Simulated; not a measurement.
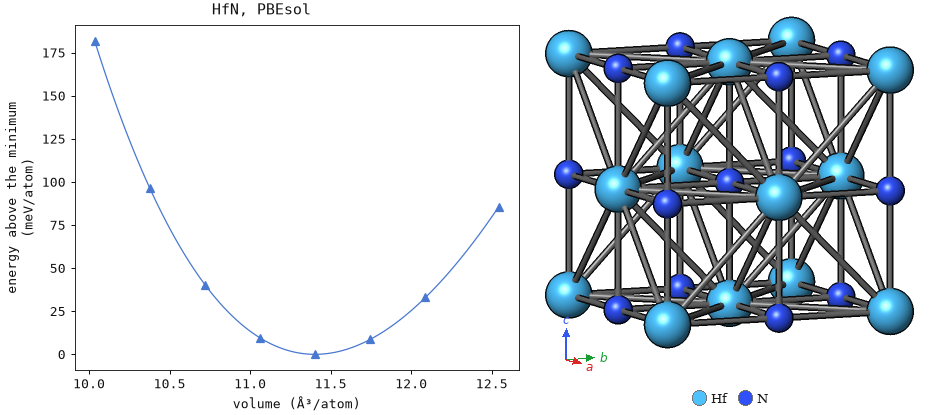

The figure shows the energy above the minimum against volume for HfN, space group Fm-3m (No. 225). The conventional cell is drawn beside the plot.

Starting cell:
```
CELL_PARAMETERS angstrom
0.00000 2.25087 2.25087
2.25087 0.00000 2.25087
2.25087 2.25087 0.00000
ATOMIC_POSITIONS crystal
Hf 0.00000 0.00000 0.00000
N 0.50000 0.50000 0.50000
```

Method: third-order Birch-Murnaghan fit to density functional energies at scaled volumes of the given relaxed cell, shape and atoms relaxed at each volume (as far as symmetry leaves them free); energies count from the fitted minimum; plane waves with PAW datasets, Γ-centred k mesh. Level: PBEsol, no spin polarisation.

- wave cutoff: 420 eV
- k mesh: 16×16×16
- occupations: Gaussian
- smearing width: 0.1 eV

From this curve and the settings, what does the calculation give for the pressure at the same points?

The pressure falls from 47.59 GPa at volume 10.035 Å³/atom to −22.13 GPa at 12.544 Å³/atom, and changes sign near 11.40 Å³/atom.

```csv
volume (Å³/atom),pressure (GPa)
10.035,47.59
10.378,32.70
10.720,20.01
11.062,9.19
11.404,-0.04
11.746,-7.92
12.088,-14.65
12.544,-22.13
```

Note: no spin polarisation, a magnetic state may lie lower.

Wall time of the runs with 2 atoms in the input, where recorded: PBEsol single point (7 runs), 3.5 to 4.6 s each on one thread of Arm Neoverse V2; PBEsol cell relaxation, 4.8 s on 2 threads of Intel Xeon 6975P-C (Granite Rapids). Each time covers all that its run computed. The hosts were shared, so the times are rough. The program was a development build.
